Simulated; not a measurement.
## W: a failed or faulty run and its cure

System: W (slab, 12 atoms in the cell).
Method of run A: DFT, PBE, plane waves, PAW, PAW set soft_1.

The structure derives from an entry of the Crystallography Open Database. Text and figures count atoms from 1; the logs count them from 0 in places.

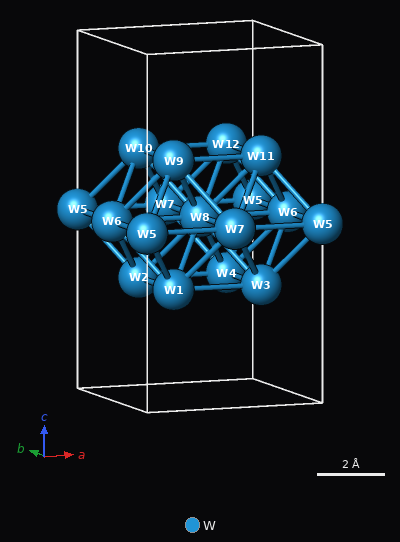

Figure 1. The structure as given in the input (ball-and-stick view of the cell of the calculation, with the vacuum cut short, seen slightly off an axis; atoms are numbered from 1 in the order of the input). An atom can appear more than once, as a periodic image. Near neighbours in the periodic cell (some may lie outside the picture): W has 8 W at 2.82 to 2.85 Å; W has 12 W at 2.82 to 2.85 Å.

### The input, run A
```yaml
crystal:
  lattice:
    - [5.7094426449, 0.0, 0.0]
    - [0.0, 5.7094426449, 0.0]
    - [0.0, 0.0, 19.4446428585]
  atoms:
    - { symbol: W, position: [0.25, 0.25, 0.2057121866] }
    - { symbol: W, position: [0.25, 0.75, 0.2057121866] }
    - { symbol: W, position: [0.75, 0.25, 0.2057121866] }
    - { symbol: W, position: [0.75, 0.75, 0.2057121866] }
    - { symbol: W, position: [0.0, 0.0, 0.3071173] }
    - { symbol: W, position: [0.0, 0.5, 0.3071173] }
    - { symbol: W, position: [0.5, 0.0, 0.3071173] }
    - { symbol: W, position: [0.5, 0.5, 0.3071173] }
    - { symbol: W, position: [0.25, 0.25, 0.4085774635] }
    - { symbol: W, position: [0.25, 0.75, 0.4085774635] }
    - { symbol: W, position: [0.75, 0.25, 0.4085774635] }
    - { symbol: W, position: [0.75, 0.75, 0.4085774635] }
basis:
  ecutwfc: "40 Ry/bohr"
kpoints:
  mp_grid: { grid: [5, 5, 1] }
hamiltonian:
  xc: pbe
  pseudopotentials: { kind: paw, paw: { folder: soft_1 } }
scf:
  occupations: { method: gaussian, width: 0.1 }
  max_iter: 60
output:
  forces: true
  eigenvalues: true
efield:
  axis: 3
  dipole_correction: true
  ramp_width: 0.04
```

Launched with:
```bash
dft run input.yaml --threads 4 --pin off --max-ram 12288MiB --backend cpu --events-out ev --progress --plain --runs-dir out
```

Hardware: 4 threads of Arm Neoverse V2, 24 GiB of memory available, shared host.

### Output (run A)
```
Error: YAML parse error: error: line 20 column 12: unknown unit factor `Ry/bohr`
  --> <input>:20:12
   |
18 |     - { symbol: W, position: [0.75, 0.75, 0.4085774635] }
19 | basis:
20 |   ecutwfc: "40 Ry/bohr"
   |            ^ unknown unit factor `Ry/bohr`
21 | kpoints:
22 |   mp_grid: { grid: [5, 5, 1] }
   |
```

> What went wrong, and how is the input to be mended?

This input holds a deliberate fault: a cutoff in the wrong unit (`basis.ecutwfc`). The program refused the input: “YAML parse error: error: line 20 column 12: unknown unit factor `Ry/bohr` --> <input>:20:12 | 18 | - { symbol: W, position: [0.75, 0.75, 0.4085774635] } 19 | basis: 20 | ecutwfc: "40 Ry/bohr" | ^ unknown unit factor `Ry/bohr` 21 | kpoints: 22 | mp_grid: { grid: [5, 5, 1] } |”

A run of the same system that converges differs from this input as follows (lines with − go, lines with + come):
```diff
-  ecutwfc: "40 Ry/bohr"
+  ecutwfc: 420
-  max_iter: 60
```

### Output, shortened to warnings, some set-up lines, iterations and results (run B)
```
Basis set: ecut = 420 eV, 12501 PW (Γ), exchange–correlation on 80×80×270 points (8 copies of the dense FFT grid, shifted against one another)
Symmetry: 32 space group operations
k-points: 6 of 25
Initial density: superposition of atomic densities (neutral atoms: chi_scale 0, normalization atom)
[...]
SCF iter   1: F=—  HF=-124621.133650 eV  |F-HF|=—  |Δ(HF+E_count)|=         —  Δρ=4.31e-2  dr2=8.15e1  ethr=3.10e-3  p=-0.000 e·Å  D=-1.17e-7 V/Å  ΔV_dip=0.00 eV  …
SCF iter   2: F=—  HF=-124617.034070 eV  |F-HF|=—  |Δ(HF+E_count)|=    4.10e0  Δρ=4.01e-2  dr2=6.89e1  ethr=3.10e-3  p=0.002 e·Å  D=4.29e-4 V/Å  ΔV_dip=-0.01 eV  …
SCF iter   3: F=—  HF=-124611.834145 eV  |F-HF|=—  |Δ(HF+E_count)|=    5.20e0  Δρ=6.05e-3  dr2=1.11e0  ethr=3.10e-3  p=0.000 e·Å  D=6.46e-5 V/Å  ΔV_dip=-0.00 eV  …
SCF iter   4: F=—  HF=-124611.714211 eV  |F-HF|=—  |Δ(HF+E_count)|=   1.20e-1  Δρ=2.66e-3  dr2=9.57e-2  ethr=6.61e-4  p=-0.000 e·Å  D=-7.23e-5 V/Å  ΔV_dip=0.00 eV  …
SCF iter   5: F=—  HF=-124611.713092 eV  |F-HF|=—  |Δ(HF+E_count)|=   1.12e-3  Δρ=9.83e-4  dr2=2.30e-2  ethr=5.70e-5  p=-0.000 e·Å  D=-6.12e-5 V/Å  ΔV_dip=0.00 eV  …
SCF iter   6: F=—  HF=-124611.711431 eV  |F-HF|=—  |Δ(HF+E_count)|=   1.66e-3  Δρ=1.69e-4  dr2=5.23e-4  ethr=1.37e-5  p=-0.000 e·Å  D=-1.14e-4 V/Å  ΔV_dip=0.00 eV  …
SCF iter   7: F=—  HF=-124611.711529 eV  |F-HF|=—  |Δ(HF+E_count)|=   9.80e-5  Δρ=7.85e-5  dr2=1.32e-4  ethr=3.11e-7  p=-0.000 e·Å  D=-8.01e-5 V/Å  ΔV_dip=0.00 eV  …
SCF iter   8: F=—  HF=-124611.711524 eV  |F-HF|=—  |Δ(HF+E_count)|=   5.19e-6  Δρ=2.52e-5  dr2=1.19e-5  ethr=7.87e-8  p=-0.000 e·Å  D=-1.19e-4 V/Å  ΔV_dip=0.00 eV  …
SCF iter   9: F=—  HF=-124611.711349 eV  |F-HF|=—  |Δ(HF+E_count)|=   1.75e-4  Δρ=1.04e-5  dr2=1.35e-6  ethr=7.08e-9  p=-0.000 e·Å  D=-9.90e-5 V/Å  ΔV_dip=0.00 eV  …
SCF iter  10: F=—  HF=-124611.711349 eV  |F-HF|=—  |Δ(HF+E_count)|=   8.24e-7  Δρ=3.02e-6  dr2=1.09e-7  ethr=8.04e-10  p=-0.000 e·Å  D=-1.06e-4 V/Å  ΔV_dip=0.00 eV  …
SCF iter  11: F=-124611.711350 eV  HF=-124611.711350 eV  |F-HF|=1.28e-8  |Δ(HF+E_count)|=   1.61e-7  Δρ=8.54e-7  dr2=2.73e-9  ethr=5.95e-11  p=-0.000 e·Å  D=-1.05e-4 V/Å  …
SCF 1 converged in 11 iterations: F = -124611.711350 eV  dr2 = 2.73e-9
SCF converged after 11 iterations
Free energy (F): -124611.711350 eV
Harris-Foulkes:  -124611.711350 eV  (|F-HF|=1.28e-8)
Internal energy: -124611.583320 eV  (E = F + TS)
E sigma→0 (E₀):  -124611.647335 eV
Entropy (-TS):   -0.128029 eV (-10.669 meV/atom)
Fermi energy:    3.572539 eV
Dipole field:    D = -0.000101 V/Å  (p = -0.000353 e·Å, saw-weighted, corrected)
Work function:   Φ+ = 4.6008 eV   Φ− = 4.5988 eV
Levels:          The Fermi level and band energies are counted from a zero that moves with the ramp; work functions are not
--- Per-component energies (eV) ---
  E_band       = -4076.694805
  E_kinetic    = 5026.666512
  E_local      = -132764.463118  (includes V_loc(G=0)·N_el)
  E_nonlocal   = -296.545612
  E_hartree    = 64323.095326
  E_xc         = -3186.048549
  E_vxc        = -2740.976885  (∫ρ·V_xc dr)
  E_paw        = -102932.534307  (= ΣΔE_a)
  E_vpaw       = -1947.564615  (= ΣTr[D̂ρ^β])
  E_aug_tail   = 0.001856  (compensation charges beyond the density's cutoff)
  E_efield     = 0.000000  (sawtooth field / dipole correction)
  E_vefield    = -0.000003  (∫n·V_field dr)
  E_ewald      = 45218.244571
  E_smearing   = -0.128029  (= −TS)
  E_closure    = 0.000000  (closes the sum)
  Σ components = -124611.711350   (vs F -124611.711350, Δ=0.00e0)
--- Forces (eV/Å), atoms counted from 1 ---
  atom   1  W      0.00000000     0.00000000     0.00118581
  atom   2  W      0.00000000    -0.00000000     0.00118581
  atom   3  W      0.00000000    -0.00000000     0.00118581
  atom   4  W      0.00000000     0.00000000     0.00118581
  atom   5  W     -0.00000000     0.00000000     0.00521054
  atom   6  W     -0.00000000     0.00000000     0.00521054
  atom   7  W     -0.00000000     0.00000000     0.00521054
  atom   8  W     -0.00000000    -0.00000000     0.00521054
  atom   9  W     -0.00000000     0.00000000    -0.00639715
  atom  10  W     -0.00000000    -0.00000000    -0.00639715
  atom  11  W     -0.00000000    -0.00000000    -0.00639715
  atom  12  W      0.00000000    -0.00000000    -0.00639715
  max |Σ_I F_I| component: 3.22e-6 eV/Å
```

### The two runs side by side

```csv
quantity,run A,run B
outcome,refused,converged
free energy per atom (eV),–,−10384.3093
gap on the mesh (eV),–,0.00
work function (eV),–,4.60
largest force (eV/Å),–,0.006
SCF iterations,–,11
irreducible k-points,–,6
plane waves at Γ,–,12501
```

Notes on run B: Spin–orbit coupling is left out, which matters for W.
